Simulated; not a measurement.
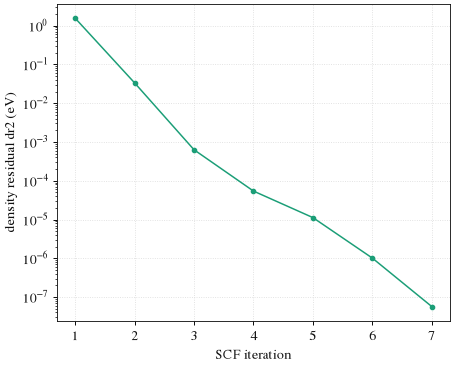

The plot shows the SCF iterations of a calculation: density residual dr2. The starting density is a sum of atomic densities corrected by a trained network.

C (4 atoms in the cell), run with an electronic-structure code.

```
crystal:
  lattice:
    - [4.65813641, 0.0, 0.0]
    - [-2.3290682, 4.03406447, 0.0]
    - [0.0, 0.0, 12.73379202]
  atoms:
    - { symbol: C, position: [0.0, 0.0, 0.0025] }
    - { symbol: C, position: [0.0, 0.0, 0.5025] }
    - { symbol: C, position: [0.380177555, 0.76035511, 0.0025] }
    - { symbol: C, position: [0.6666666667, 0.3333333333, 0.5025] }
basis:
  ecutwfc: 420
kpoints:
  mp_grid: { grid: [24, 24, 8] }
hamiltonian:
  xc: pbe
  dispersion: d3bj
scf:
  occupations: { method: gaussian, width: 0.15 }
  max_iter: 75
output:
  forces: true
  eigenvalues: true
  stress: true
```

Command:
```bash
dft run input.yaml --threads 2 --pin off --max-ram 5120MiB --backend cpu --events-out ev --progress --plain --runs-dir out
```

> Did the calculation converge?

The run converged; it took 7 iterations. The residual falls at every step.

> Is anything amiss with this input?

The input holds a fault (a lattice typed in bohr). The SCF closed all the same, which doesn't make the results meaningful for the real system.

The run behind this (4 atoms in its input) took 93 s of wall time on 2 threads of Intel Xeon Platinum 8175M (Skylake/Cascade Lake), with a peak memory of 2.4 GiB. The host was shared, and the program was a development build.
